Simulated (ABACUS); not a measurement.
# A series of single points on SrAlGeH

System: SrAlGeH (P3m1, 4 atoms in the cell).
Method: Kohn-Sham DFT of a periodic cell, PBE, PseudoDojo NC SR 0.4.1 PBE standard, no spin polarisation (ABACUS 3.10.1).

The 7 runs differ only in the geometry, by an even scaling of the cell at fixed fractional positions. The structure derives from a Materials Project entry.

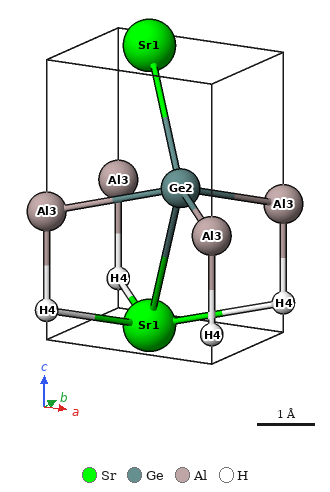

Figure 1. The structure of run 4 (ball-and-stick view of the cell of the calculation, seen slightly off an axis; atoms are numbered from 1 in the order of the input).

**Input file of run 4**
```
INPUT_PARAMETERS
suffix              SrAlGeH
calculation         scf
basis_type          pw
pseudo_dir          ./
symmetry            1
dft_functional      pbe
ecutwfc             79
pseudo_rcut         10
nspin               1
nbands              18
ks_solver           dav
smearing_method     fd
smearing_sigma      0.00367493
scf_thr             1e-08
scf_nmax            100
mixing_type         broyden
mixing_beta         0.7
cal_force           1
cal_stress          1
kpar                4
```

**File STRU of run 4**
```
ATOMIC_SPECIES
Sr 87.6200 Sr.upf
Ge 72.6300 Ge.upf
Al 26.9815 Al.upf
H 1.0080 H.upf

LATTICE_CONSTANT
1.8897261246

LATTICE_VECTORS
4.2657904268 0.0000000000 0.0000000000
-2.1328952134 3.6942828768 0.0000000000
0.0000000000 0.0000000000 4.9672680000

ATOMIC_POSITIONS
Direct

Sr
0.0
1
0.3333333333 0.6666666667 0.0046010000 1 1 1

Ge
0.0
1
0.6666666667 0.3333333333 0.5612960000 1 1 1

Al
0.0
1
0.0000000000 0.0000000000 0.4580490000 1 1 1

H
0.0
1
0.0000000000 0.0000000000 0.1052520000 1 1 1
```

**File KPT of run 4**
```
K_POINTS
0
Gamma
7 7 6 0 0 0
```

Command:
```bash
OMP_NUM_THREADS=1 mpirun -np 4 abacus > log
```

Run 2 differs from it as follows:
```diff
-4.2657904268 0.0000000000 0.0000000000
--2.1328952134 3.6942828768 0.0000000000
-0.0000000000 0.0000000000 4.9672680000
+4.2081375429 0.0000000000 0.0000000000
+-2.1040687714 3.6443540147 0.0000000000
+0.0000000000 0.0000000000 4.9001345272
```

**Results, with one run withheld**

| run | volume per atom (Å³) | free energy per atom, from the lowest run given (meV) | pressure (GPa) | gap on the mesh (eV) |
| --- | --- | --- | --- | --- |
| 1 | 18.396 | 14.59 | 4.04 | 0.72 |
| 2 | 18.787 | ? | ? | ? |
| 3 | 19.178 | 1.74 | 1.31 | 0.71 |
| 4 | 19.570 | 0.00 | 0.14 | 0.70 |
| 5 | 19.961 | 0.97 | −0.92 | 0.69 |
| 6 | 20.353 | 4.39 | −1.87 | 0.68 |
| 7 | 20.744 | 10.01 | −2.72 | 0.67 |

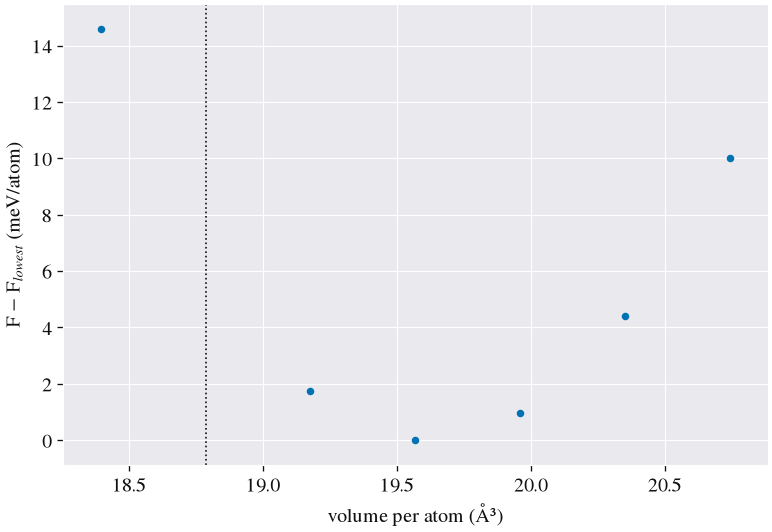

Figure 2. Free energy per atom of the runs given; the dotted line marks run 2.

Estimate the energy of run 2 from the others.

A cubic polynomial in V^(−2/3) (the Birch–Murnaghan form), fitted to the 6 runs given, misses them by under 0.01 meV per atom. With x = V^(−2/3) − 0.13721 Å⁻², it reads F = 0.0042682 − 210.87 x + 3.9999e+05 x² + 3.5256e+05 x³ (meV per atom). At run 2 it gives 6.49 meV per atom, and the run itself gives 6.50. The slope of the fit gives a pressure −dF/dV of 2.61 GPa there, and the run prints 2.60 GPa. The fit has its minimum at 19.619 Å³ per atom, where V d²F/dV² gives 54.9 GPa. Cell shape and fractional positions are held, so this is the stiffness under even scaling; the relaxed bulk modulus wasn't computed. The gap on the mesh goes, without turning, from 0.72 eV in run 1 to 0.67 eV in run 7; run 2 has 0.72 eV. These are gaps of this functional on this mesh, which can miss the band edges; they aren't the measured gap.

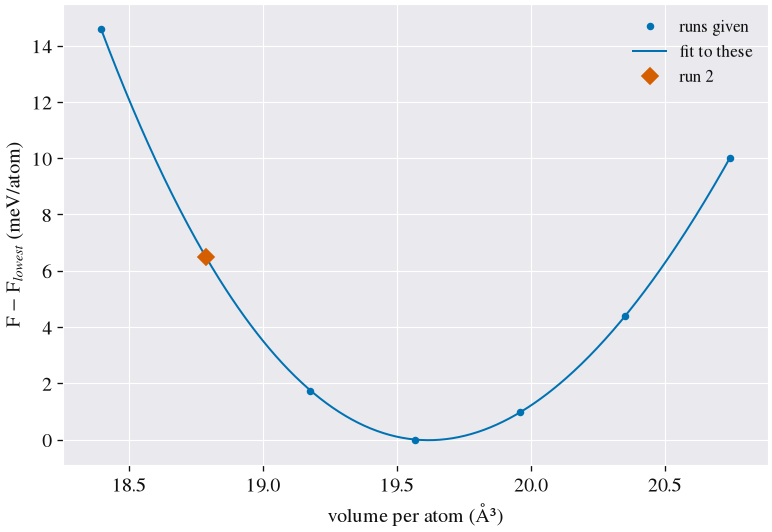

Figure 3. The fit and the withheld run.

**Some lines of the output (run 2)**
```
[...]
                          Volume (Bohr^3) = 507.125
                             Volume (A^3) = 75.1481
 E_Fermi        0.6106159402         8.3078560763
 E_Fermi        0.6254573269         8.5097835016
 E_Fermi        0.6276108418         8.5390835747
 E_Fermi        0.6282902109         8.5483268653
 E_Fermi        0.6284049240         8.5498876183
 E_Fermi        0.6284383722         8.5503427044
 E_KS(sigma->0) -253.0582607762      -3443.0342725264
 E_Fermi        0.6284611422         8.5506525057
 final etot is -3443.0342788 eV
 EFERMI = 8.5506525057 eV
 TOTAL-PRESSURE: 26.024247 KBAR
 !FINAL_ETOT_IS -3443.0342787994368337 eV
```

Timing: 7 timed runs behind this (PBE equation of state; inputs of 4 atoms) needed 22 to 28 s of wall time each (median 24 s), on 4 MPI ranks of Intel Xeon Platinum 8259CL (Skylake/Cascade Lake). The hosts were shared, so the times are rough.
